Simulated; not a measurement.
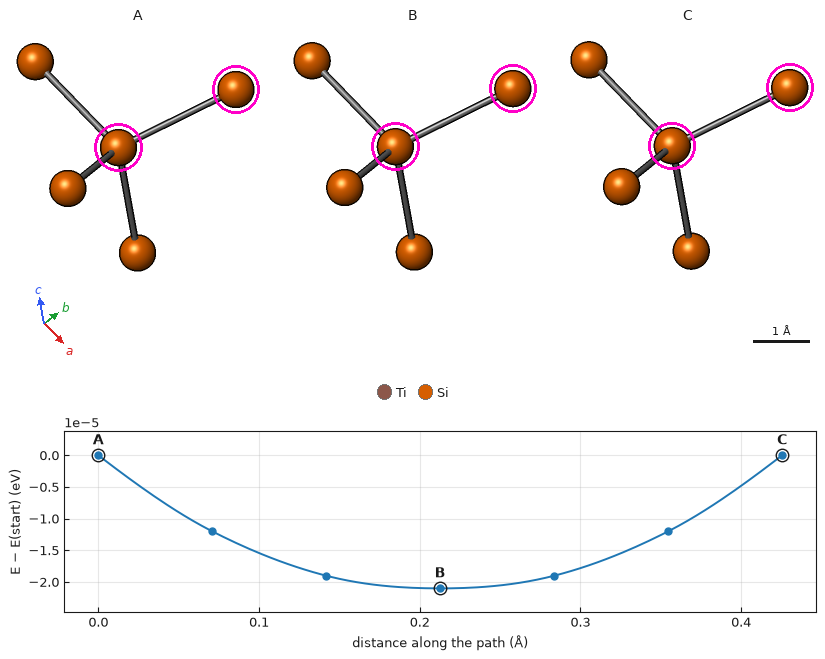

A search for the minimum-energy path of a defect cell of composition TiSi$_{30}$ (31 atoms in the cell) by the nudged elastic band. Images are numbered from 0 (start) to 6 (end). Frames A to C are images 0, 3, 6. The picture is a ball-and-stick view of the atoms within 3.6 Å of the middle of the path, seen slightly off an axis. The atoms that move most are ringed. Bonds to atoms that aren't drawn are left out.

These are results of DFT PBE, scalar-relativistic, plane waves, PAW, not measurements. Set-up: plane-wave cutoff 420 eV; k-point mesh 2 × 2 × 2; Gaussian smearing 0.02 eV; 5 movable images; climbing image.

Describe the mechanism and the energy profile.

Answer. No barrier shows: the energy is highest at the start, and the end lies 0.000 eV below the start. A Si atom travels furthest, 0.08 Å from end to end, along [1 1 1], on a straight line. It doesn't move alone: Ti (0.08 Å), Si (0.08 Å), Si (0.08 Å), Si (0.08 Å) move with it. The band converged in 1 iterations. The largest component of the band force went from 0.0059 to 0.0059 eV/Å.

A run of the PBE path search behind this (31 atoms in its input) took 2 min of wall time on 4 threads of Arm Neoverse V1, with a peak memory of 2.8 GiB. Launch command: `dft run input.yaml --threads 4 --pin off --max-ram 8192MiB --backend cpu --events-out ev --progress --plain --runs-dir out`. The host was shared, so the time is rough. The program was a development build.
